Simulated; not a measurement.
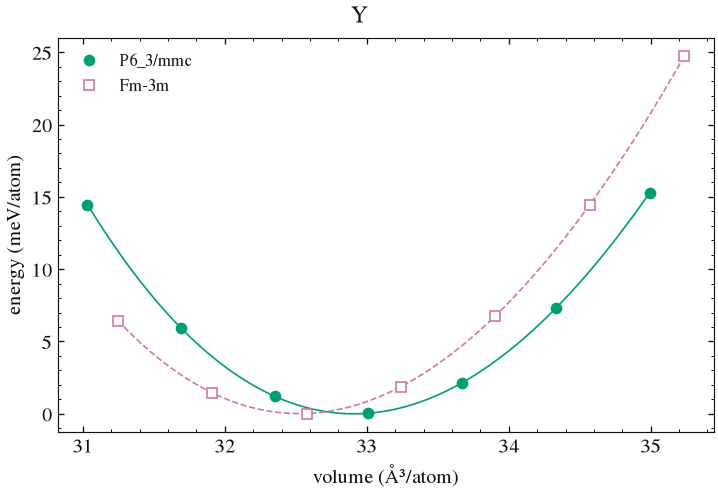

**Figure.** Energy against volume, with one curve for each structure, for Y. Each energy curve has its own zero, so the curves don't rank the structures.

Settings that differ: P6_3/mmc: k mesh 8×8×5; Fm-3m: k mesh 9×9×9.

The fitted equilibrium volumes, smallest first, are Fm-3m 32.523, P6_3/mmc 32.909 Å³/atom. The fitted bulk moduli, smallest first, are Fm-3m 39.0, P6_3/mmc 40.2 GPa.

How it was computed, with an electronic-structure code: plane-wave DFT, no spin polarisation; energies at scaled volumes of the given cell, shape and fractions fixed, counted from the fit's minimum, third-order Birch-Murnaghan fit. Level: PBE.

- occupations: Fermi–Dirac
- smearing width: 0.05 eV
- potentials: built-in PAW
- wave cutoff: 420 eV
- density cutoff: 1680 eV

Caveats: the atomic fractions, and in a volume scan the shape, are frozen while scaling, which makes layered, chain and framework solids too stiff.

Timing: of two timed runs behind this (PBE equation of state), the shorter took 7.2 s of wall time and the longer 10 s, on one thread of Intel Xeon at 2.3 GHz. The hosts were shared, and the program was a development build.
